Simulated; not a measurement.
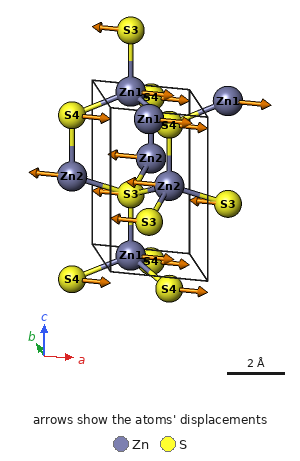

The lowest optical mode of a crystal of ZnS relaxed at 7 GPa, space group P6₃mc (No. 186), at the zone centre. The orange arrows are the displacements of the atoms (eigenvector over the root of the mass), of arbitrary overall length and sign. A ball-and-stick model of the cell of the calculation, seen slightly off an axis.

These are results of DFT LDA, scalar-relativistic, plane waves, PAW, not measurements.

The input:
```yaml
crystal:
  lattice:
    - [3.6483575537, 0.0, 0.0]
    - [-1.8241787769, 3.1595703236, 0.0]
    - [0.0, 0.0, 6.0148086258]
  atoms:
    - { symbol: Zn, position: [0.3333333333, 0.6666666667, 0.006161127] }
    - { symbol: Zn, position: [0.6666666667, 0.3333333333, 0.506161127] }
    - { symbol: S, position: [0.3333333333, 0.6666666667, 0.378838873] }
    - { symbol: S, position: [0.6666666667, 0.3333333333, 0.878838873] }
basis:
  ecutwfc: 420
kpoints:
  mp_grid: { grid: [12, 12, 6] }
hamiltonian:
  xc: lda
scf:
  occupations: { method: fixed }
output:
  eigenvalues: true
phonons:
  method: dfpt
  dielectric: true
  rigid_motions: translations
  eigenvectors: true
```

Run as
```bash
dft run input.yaml --threads 1 --pin off --max-ram 3072MiB --backend cpu --events-out ev --progress --plain --runs-dir out
```

Frequencies are those without the non-analytic (LO–TO) term.

Q: Is this crystal at a minimum with respect to the drawn distortion?

A: Yes: this softest mode has a real frequency, and so have all others here. That speaks for this wave vector alone: the rest of the zone isn't judged here. This is the E₂ mode (doubly degenerate; one member of the set is drawn) at 61 cm⁻¹, the lowest optical level, Raman-active by symmetry. All motion is along a; atoms of one kind move against one another, with no net shift of any sublattice; it mainly bends the S–Zn bonds; the kinetic energy is shared as Zn 72 %, S 28 %.

The LDA phonon run behind this took 15 min on one thread of Intel Xeon at 2.5 GHz (Skylake/Cascade Lake), with a peak memory of 1.7 GiB. The host was shared, so the time is rough. The program was a development build.
